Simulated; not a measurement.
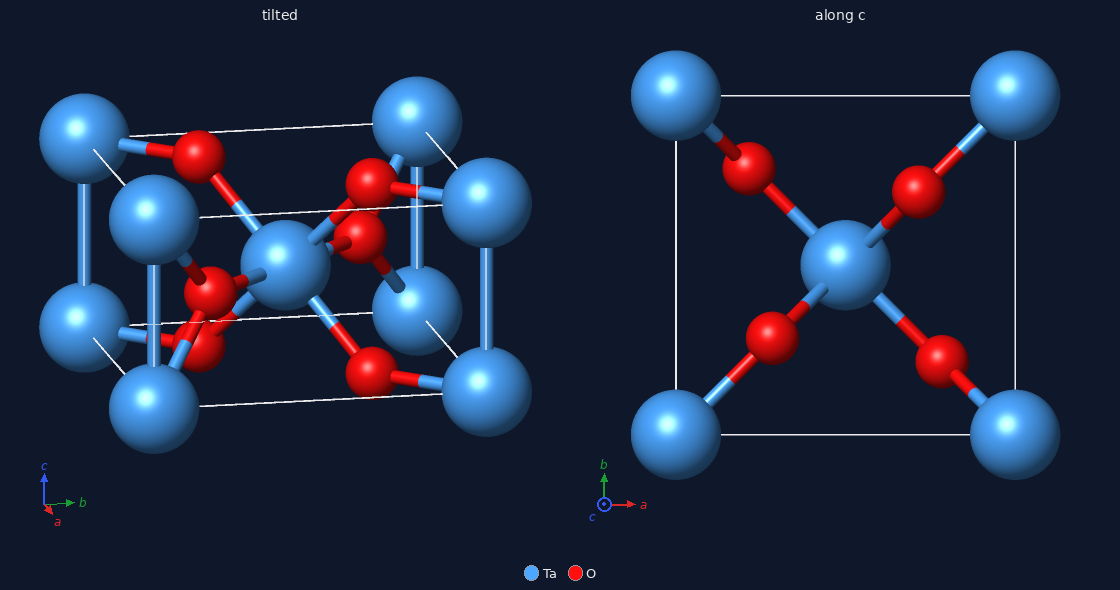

This ball-and-stick model is shown slightly off an axis and along the c axis. Lines trace the edges of the conventional unit cell. Cell: a = 4.97 Å, b = 4.97 Å, c = 2.85 Å, α = 90.00°, β = 90.00°, γ = 90.00°.

It goes back to a structure listed in the Materials Project. Earlier steps of the study may have refined or changed the cell and positions. The program was used for an electronic-structure calculation on it.

### What structure is drawn here?

The structure is one of TaO2. Symmetry: P4_2/mnm (No. 136), primitive tetragonal lattice. It belongs to the family called rutile. In the cell are 2 Ta, 4 O, which makes 2 formula units. The neighbours of Ta are six O and two Ta (about 2.0 to 2.1 Å to O, 2.8 Å to Ta). O is coordinated by three Ta at about 2.0 to 2.1 Å. The bonds build a three-dimensional framework.

Theory: DFT r2SCAN, scalar-relativistic, plane waves, PAW. Numerical settings: an energy cutoff of 500 eV, k-grid 8×8×12, Gaussian smearing of 0.1 eV, no spin polarisation.

### Predict the gap.

A metal: bands cross the Fermi level.

### How charged are the atoms, by the Bader scheme?

Ta +2.59 e; O -1.29 e.

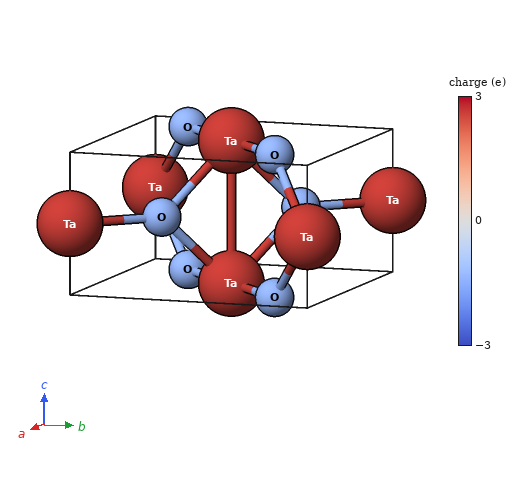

The atoms coloured by those charges. The run's cell of 6 atoms is drawn, so axes and origin can differ from the first picture.

### Has the structure come to rest?

Yes. All forces vanish to within 0.01 eV/Å. The pressure is 0.0 GPa, close to zero.

A run of the r2SCAN single point behind this (6 atoms in its input) took 4.7 min of wall time on one thread of AMD EPYC 7R43 (Zen 3), with a peak memory of 0.94 GiB. The command was `dft run input.yaml --threads 1 --pin off --max-ram 2560MiB --backend cpu --events-out ev --progress --plain --runs-dir out`. The host was shared, and the program was a development build.
